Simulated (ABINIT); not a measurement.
## Run report: SiC, single-point calculation

The run: single-point calculation of SiC (4 atoms in the cell). Method and program: Kohn-Sham DFT of a periodic cell, PBE, JTH PAW PBE v2.0, no spin polarisation (ABINIT 10.8.3).

The structure derives from an entry of the Crystallography Open Database. The geometry was changed: shear strain of 4 %.

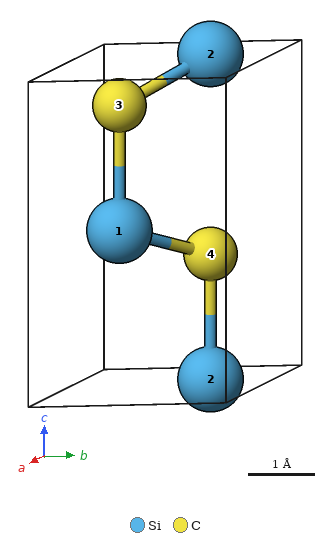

**Figure 1.** The input geometry (ball-and-stick view of the cell of the calculation, seen slightly off an axis; atoms are numbered from 1 in the order of the input). An atom can appear more than once, as a periodic image.

Summary

| quantity | value |
| --- | --- |
| outcome | converged |
| space group (tolerance 0.01 Å) | P2₁ (4) |
| electrons treated | 16 |
| free energy | −530.4567 eV |
| Fermi energy | 9.151 eV |
| gap on the k-point mesh | 2.16 eV |
| pressure | 3.46 GPa |
| largest force (length of the vector) | 0.877 eV/Å |
| hardware | 1 thread of Intel Xeon (Granite Rapids), 96 GiB of memory available, shared host |
| wall time | 35 s |
| peak memory | 0.16 GiB |

Input file
```
# Pseudopotentials
pp_dirpath "./"
pseudos "Si.GGA_PBE-JTH.xml, C.GGA_PBE-JTH.xml"

# Structure
acell 3.0766151385 3.0228786239 5.048 Angstrom
rprim
     0.9998000600     0.0199960012     0.0000000000
    -0.4911616713     0.8710684316     0.0000000000
     0.0000000000     0.0000000000     1.0000000000
ntypat 2
znucl 14 6
natom 4
typat 1 1 2 2
xred
     0.6666666667     0.3333333333     0.5000000000
     0.3333333333     0.6666666667     0.0000000000
     0.6666666667     0.3333333333     0.8850000000
     0.3333333333     0.6666666667     0.3850000000
chkprim 0
chksymtnons 0
tolsym 1.0e-6

# Plane-wave basis
ecut 19.0
pawecutdg 38.0
pawxcdev 0

# k points
kptopt 1
ngkpt 10 10 5
nshiftk 1
shiftk 0.0 0.0 0.0

# Exchange and correlation
ixc 11

# Bands and occupations
nband 12
occopt 3
tsmear 0.05 eV

# SCF cycle
nstep 100
tolvrs 1.0e-9

# Output
iomode 3
prtwf 0
prteig 0
prtebands 0
prtden 1
prtvha 1
prtvclmb 1
prtpot 1
```

Launch command:
```bash
abinit run.abi > log 2>&1
```

What the program printed
```
.Version 10.8.3 of ABINIT
 Symmetries : space group P2_1 (#  4); Bravais mP (primitive monocl.)
================================================================================
 Values of the parameters that define the memory need of the present run
     intxc =       0    ionmov =       0      iscf =      17    lmnmax =       8
     lnmax =       4     mgfft =      40  mpssoang =       2    mqgrid =    3001
     natom =       4  nloc_mem =       2    nspden =       1   nspinor =       1
    nsppol =       1      nsym =       2    n1xccc =       1    ntypat =       2
    occopt =       3   xclevel =       2
       mpw =        1116          nfft =       23040          nkpt =         156
 PAW method is used; the additional fine FFT grid is defined by:
   mgfftf=        54    nfftf =     62208
================================================================================
================================================================================

--------------------------------------------------------------------------------
------------- Echo of variables that govern the present computation ------------
--------------------------------------------------------------------------------
 -outvars: echo values of preprocessed input variables --------
            acell      5.8139600066E+00  5.7124127110E+00  9.5393374836E+00 Bohr
              amu      2.80855000E+01  1.20110000E+01
          chkprim           0
      chksymtnons           0
             ecut      1.90000000E+01 Hartree
                       outvar_i_n : Printing only first  50 k-points.
              ixc          11
                       outvar_i_n : Printing only first  50 k-points.
         kptrlatt       10    0    0      0   10    0      0    0    5
          kptrlen      4.76966874E+01
            natom           4
            nband          12
            ngfft          24      24      40
          ngfftdg          36      32      54
             nkpt         156
            nstep         100
             nsym           2
           ntypat           2
                       prtocc : prtvol=0, do not print more k-points.
           occopt           3
        pawecutdg      3.80000000E+01 Hartree
         pawxcdev           0
        prtebands           0
           prteig           0
           prtpot           1
         prtvclmb           1
           prtvha           1
            prtwf           0
            rprim      9.9980006000E-01  1.9996001200E-02  0.0000000000E+00
                      -4.9116167130E-01  8.7106843160E-01  0.0000000000E+00
                       0.0000000000E+00  0.0000000000E+00  1.0000000000E+00
          spgroup           4
           tolsym      1.00000000E-06
           tolvrs      1.00000000E-09
           tsmear      1.83746611E-03 Hartree
            typat      1  1  2  2
           useylm           1
                       outvars : Printing only first  50 k-points.
           xangst      1.5557592945E+00  9.1872471386E-01  2.5240000000E+00
                       3.5518588503E-02  1.7759294280E+00  0.0000000000E+00
                       1.5557592945E+00  9.1872471386E-01  4.4674800000E+00
                       3.5518588503E-02  1.7759294280E+00  1.9434800000E+00
            xcart      2.9399589845E+00  1.7361380943E+00  4.7696687418E+00
                       6.7120404650E-02  3.3560202378E+00  0.0000000000E+00
                       2.9399589845E+00  1.7361380943E+00  8.4423136730E+00
                       6.7120404650E-02  3.3560202378E+00  3.6726449312E+00
             xred      6.6666666670E-01  3.3333333330E-01  5.0000000000E-01
                       3.3333333330E-01  6.6666666670E-01  0.0000000000E+00
                       6.6666666670E-01  3.3333333330E-01  8.8500000000E-01
                       3.3333333330E-01  6.6666666670E-01  3.8500000000E-01
            znucl       14.00000    6.00000

================================================================================

 chkinp: Checking input parameters for consistency.

================================================================================
== DATASET  1 ==================================================================

--- !DatasetInfo
iteration_state: {dtset: 1, }
dimensions: {natom: 4, nkpt: 156, mband: 12, nsppol: 1, nspinor: 1, nspden: 1, mpw: 1116, }
cutoff_energies: {ecut:  19.0, pawecutdg:  38.0, }
electrons: {nelect:   1.60000000E+01, charge:   0.00000000E+00, occopt:   3.00000000E+00, tsmear:   1.83746611E-03, }
meta: {optdriver: 0, ionmov: 0, optcell: 0, iscf: 17, paral_kgb: 0, }
...

 Exchange-correlation functional for the present dataset will be:
  GGA: Perdew-Burke-Ernzerhof functional - ixc=11
  J.P.Perdew, K.Burke, M.Ernzerhof, PRL 77, 3865 (1996)

 Real(R)+Recip(G) space primitive vectors, cartesian coordinates (Bohr,Bohr^-1):
 R(1)=  5.8127976  0.1162560  0.0000000  G(1)=  0.1701158  0.0959217  0.0000000
 R(2)= -2.8057182  4.9759024  0.0000000  G(2)= -0.0039745  0.1987275  0.0000000
 R(3)=  0.0000000  0.0000000  9.5393375  G(3)=  0.0000000  0.0000000  0.1048291
 Unit cell volume ucvol=  2.7902652E+02 bohr^3
 Angles (23,13,12)=  9.00000000E+01  9.00000000E+01  1.18271201E+02 degrees

 Coarse grid specifications (used for wave-functions):

 getcut: wavevector=  0.0000  0.0000  0.0000  ngfft=  24  24  40
         ecut(hartree)=     19.000   => boxcut(ratio)=   2.10545

 Fine grid specifications (used for densities):

 getcut: wavevector=  0.0000  0.0000  0.0000  ngfft=  36  32  54
         ecut(hartree)=     38.000   => boxcut(ratio)=   2.01911

--- Pseudopotential description ------------------------------------------------
- pspini: atom type   1  psp file is ./Si.GGA_PBE-JTH.xml
 Pseudopotential format is: paw10
 basis_size (lnmax)=  4 (lmn_size=  8), orbitals=   0   0   1   1
 Spheres core radius: rc_sph= 1.90944987
 Shapefunction is BESSEL type: shapef(r,l)=aa(1,l)*jl(q(1,l)*r)+aa(2,l)*jl(q(2,l)*r)
 Radius for shape functions =  1.60149249
 Compensation charge density is not taken into account in XC energy/potential

- pspini: atom type   2  psp file is ./C.GGA_PBE-JTH.xml
 Pseudopotential format is: paw10
 basis_size (lnmax)=  4 (lmn_size=  8), orbitals=   0   0   1   1
 Spheres core radius: rc_sph= 1.50736703
 Shapefunction is SIN type: shapef(r)=[sin(pi*r/rshp)/(pi*r/rshp)]**2
 Radius for shape functions =  1.30052589
 Compensation charge density is not taken into account in XC energy/potential

   2.91409616E+02                                ecore*ucvol(ha*bohr**3)
--------------------------------------------------------------------------------

================================================================================

--- !BeginCycle
iteration_state: {dtset: 1, }
solver: {iscf: 17, nstep: 100, nline: 4, wfoptalg: 10, }
tolerances: {tolvrs: 1.00E-09, }
...

     iter   Etot(hartree)      deltaE(h)  residm     nres2
 ETOT  1  -19.584398946111    -1.958E+01 1.185E-01 3.069E+01
 ETOT  2  -19.498187467591     8.621E-02 1.984E-02 3.068E+00
 ETOT  3  -19.493794688704     4.393E-03 9.644E-03 4.255E-01
 ETOT  4  -19.493871843910    -7.716E-05 2.937E-03 3.912E-03
 ETOT  5  -19.493905808832    -3.396E-05 2.172E-03 9.369E-04
 ETOT  6  -19.493922759534    -1.695E-05 7.351E-04 4.316E-05
 ETOT  7  -19.493924023901    -1.264E-06 3.223E-04 4.715E-06
 ETOT  8  -19.493924275569    -2.517E-07 1.191E-04 5.422E-07
 ETOT  9  -19.493924349053    -7.348E-08 5.023E-05 2.363E-08
 ETOT 10  -19.493924370652    -2.160E-08 3.066E-05 2.873E-08
 ETOT 11  -19.493924376129    -5.476E-09 2.542E-05 7.444E-10

 At SCF step   11       nres2   =  7.44E-10 < tolvrs=  1.00E-09 =>converged.

 Cartesian components of stress tensor (hartree/bohr^3)
  sigma(1 1)= -1.75055232E-04  sigma(3 2)=  0.00000000E+00
  sigma(2 2)= -1.77081415E-04  sigma(3 1)=  0.00000000E+00
  sigma(3 3)= -4.61795289E-07  sigma(2 1)=  3.32370034E-04

--- !ResultsGS
iteration_state: {dtset: 1, }
comment   : Summary of ground state results
lattice_vectors:
- [  5.8127976,   0.1162560,   0.0000000, ]
- [ -2.8057182,   4.9759024,   0.0000000, ]
- [  0.0000000,   0.0000000,   9.5393375, ]
lattice_lengths: [   5.81396,    5.71241,    9.53934, ]
lattice_angles: [ 90.000,  90.000, 118.271, ] # degrees, (23, 13, 12)
lattice_volume:   2.7902652E+02
convergence: {deltae: -5.476E-09, res2:  7.444E-10, residm:  2.542E-05, diffor: null, }
etotal    :  -1.94939244E+01
entropy   :   0.00000000E+00
fermie    :   3.36297832E-01
cartesian_stress_tensor: # hartree/bohr^3
- [ -1.75055232E-04,   3.32370034E-04,   0.00000000E+00, ]
- [  3.32370034E-04,  -1.77081415E-04,   0.00000000E+00, ]
- [  0.00000000E+00,   0.00000000E+00,  -4.61795289E-07, ]
pressure_GPa:   3.4579E+00
xred      :
- [  6.6667E-01,   3.3333E-01,   5.0000E-01, Si]
- [  3.3333E-01,   6.6667E-01,   0.0000E+00, Si]
- [  6.6667E-01,   3.3333E-01,   8.8500E-01,  C]
- [  3.3333E-01,   6.6667E-01,   3.8500E-01,  C]
cartesian_forces: # hartree/bohr
- [  7.13774679E-03,  -6.60078528E-04,   1.47962961E-02, ]
- [ -7.13774679E-03,   6.60078528E-04,   1.47962961E-02, ]
- [  8.42418509E-03,  -8.24097814E-04,  -1.47962961E-02, ]
- [ -8.42418509E-03,   8.24097814E-04,  -1.47962961E-02, ]
force_length_stats: {min:   1.64412138E-02, max:   1.70463020E-02, mean:   1.67437579E-02, }
...

 Integrated electronic density in atomic spheres:
 ------------------------------------------------
 Atom  Sphere_radius  Integrated_density
    1        1.90945          1.67220593
    2        1.90945          1.67220593
    3        1.50737          2.58350050
    4        1.50737          2.58350050

================================================================================

 ----iterations are completed or convergence reached----

 Mean square residual over all n,k,spin=   62.826E-09; max=  25.420E-06
 reduced coordinates (array xred) for    4 atoms
       0.666666666700      0.333333333300      0.500000000000
       0.333333333300      0.666666666700      0.000000000000
       0.666666666700      0.333333333300      0.885000000000
       0.333333333300      0.666666666700      0.385000000000
 rms dE/dt=  8.6856E-02; max dE/dt=  1.3991E-01; dE/dt below (all hartree)
    1      -0.041413539080      0.023310992206     -0.142388159656
    2       0.041413539080     -0.023310992206     -0.142388159656
    3      -0.048872276280      0.027736519481      0.139905564564
    4       0.048872276280     -0.027736519481      0.139905564564

 cartesian coordinates (angstrom) at end:
    1      1.55575929451424     0.91872471386112     2.52400000000000
    2      0.03551858850320     1.77592942797801     0.00000000000000
    3      1.55575929451424     0.91872471386112     4.46748000000000
    4      0.03551858850320     1.77592942797801     1.94348000000000

 cartesian forces (hartree/bohr) at end:
    1      0.00713774678795    -0.00066007852814     0.01479629611102
    2     -0.00713774678795     0.00066007852814     0.01479629611102
    3      0.00842418508837    -0.00082409781394    -0.01479629611102
    4     -0.00842418508837     0.00082409781394    -0.01479629611102
 frms,max,avg= 9.6685911E-03 1.4796296E-02   0.000E+00  0.000E+00  1.301E-04 h/b

 cartesian forces (eV/Angstrom) at end:
    1      0.36703769720757    -0.03394260263659     0.76085613753629
    2     -0.36703769720757     0.03394260263659     0.76085613753629
    3      0.43318901434095    -0.04237681342412    -0.76085613753629
    4     -0.43318901434095     0.04237681342412    -0.76085613753629
 frms,max,avg= 4.9717894E-01 7.6085614E-01   0.000E+00  0.000E+00  6.691E-03 e/A
 length scales=  5.813960006587  5.712412711032  9.539337483582 bohr
              =  3.076615138500  3.022878623900  5.048000000000 angstroms
 Fermi (or HOMO) energy (hartree) =   0.33630   Average Vxc (hartree)=  -0.42044
 Eigenvalues (hartree) for nkpt= 156  k points:
 kpt#   1, nband= 12, wtk=  0.00200, kpt=  0.0000  0.0000  0.0000 (reduced coord)
  -0.28296   -0.15435   -0.02437    0.23343    0.24342    0.28148    0.29068    0.29613
   0.46063    0.51421    0.52597    0.54865
      occupation numbers for kpt#   1
   2.00000    2.00000    2.00000    2.00000    2.00000    2.00000    2.00000    2.00000
   0.00000    0.00000    0.00000    0.00000
 prteigrs : prtvol=0 or 1, do not print more k-points.

--- !EnergyTerms
iteration_state     : {dtset: 1, }
comment             : Components of total free energy in Hartree
kinetic             :  1.01637854470324E+01
hartree             :  2.38702220332985E+00
xc                  : -9.24963193368285E+00
Ewald energy        : -2.08942263712843E+01
psp_core            :  1.04437962176209E+00
local_psp           : -8.12967224156494E+00
PAW spherical_terms :  5.18439779895516E+00
internal            : -1.94939454754526E+01
'-kT*entropy'       : -1.72050586180012E-13
total_energy        : -1.94939454754527E+01
total_energy_eV     : -5.30457279790638E+02
...

--- !EnergyTermsDC
iteration_state     : {dtset: 1, }
comment             : '"Double-counting" decomposition of free energy'
band_energy         :  1.08536287053787E+00
Ewald energy        : -2.08942263712843E+01
psp_core            :  1.04437962176209E+00
xc_dc               : -3.55074344245330E+00
PAW spherical_terms :  2.82130294530924E+00
internal            : -1.94939243761284E+01
'-kT*entropy'       : -1.72050586180012E-13
total_energy_dc     : -1.94939243761286E+01
total_energy_dc_eV  : -5.30456705648779E+02
...

--- !EnergyTermsWithPAWCore
iteration_state     : {dtset: 1, }
comment             : 'Components of total free energy, including PAW core contributions'
Total energy        : -6.56306102986160E+02
Total energy DC     : -6.56306081886836E+02
Total energy (eV)   : -1.78589988639510E+04
Total energy DC (eV): -1.78589982898091E+04
...

 Cartesian components of stress tensor (hartree/bohr^3)
  sigma(1 1)= -1.75055232E-04  sigma(3 2)=  0.00000000E+00
  sigma(2 2)= -1.77081415E-04  sigma(3 1)=  0.00000000E+00
  sigma(3 3)= -4.61795289E-07  sigma(2 1)=  3.32370034E-04

-Cartesian components of stress tensor (GPa)         [Pressure=  3.4579E+00 GPa]
- sigma(1 1)= -5.15030273E+00  sigma(3 2)=  0.00000000E+00
- sigma(2 2)= -5.20991510E+00  sigma(3 1)=  0.00000000E+00
- sigma(3 3)= -1.35864865E-02  sigma(2 1)=  9.77866401E+00

== END DATASET(S) ==============================================================
================================================================================

 -outvars: echo values of variables after computation  --------
            acell      5.8139600066E+00  5.7124127110E+00  9.5393374836E+00 Bohr
           etotal     -1.9493924376E+01
            fcart      7.1377467879E-03 -6.6007852814E-04  1.4796296111E-02
                      -7.1377467879E-03  6.6007852814E-04  1.4796296111E-02
                       8.4241850884E-03 -8.2409781394E-04 -1.4796296111E-02
                      -8.4241850884E-03  8.2409781394E-04 -1.4796296111E-02
            rprim      9.9980006000E-01  1.9996001200E-02  0.0000000000E+00
                      -4.9116167130E-01  8.7106843160E-01  0.0000000000E+00
                       0.0000000000E+00  0.0000000000E+00  1.0000000000E+00
           strten     -1.7505523186E-04 -1.7708141497E-04 -4.6179528851E-07
                       0.0000000000E+00  0.0000000000E+00  3.3237003398E-04
           xangst      1.5557592945E+00  9.1872471386E-01  2.5240000000E+00
                       3.5518588503E-02  1.7759294280E+00  0.0000000000E+00
                       1.5557592945E+00  9.1872471386E-01  4.4674800000E+00
                       3.5518588503E-02  1.7759294280E+00  1.9434800000E+00
             xred      6.6666666670E-01  3.3333333330E-01  5.0000000000E-01
                       3.3333333330E-01  6.6666666670E-01  0.0000000000E+00
                       6.6666666670E-01  3.3333333330E-01  8.8500000000E-01
                       3.3333333330E-01  6.6666666670E-01  3.8500000000E-01
 Calculation completed.
```

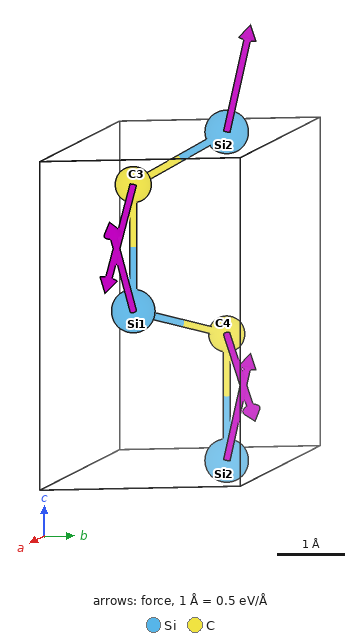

**Figure 2.** Forces on the atoms as pink arrows (ball-and-stick view of the cell of the calculation, seen slightly off an axis; atoms are numbered from 1 in the order of the input). The largest act on C3, C4 (0.88 eV/Å); Si1, Si2 (0.85 eV/Å). The geometry is not a stationary point of this energy.
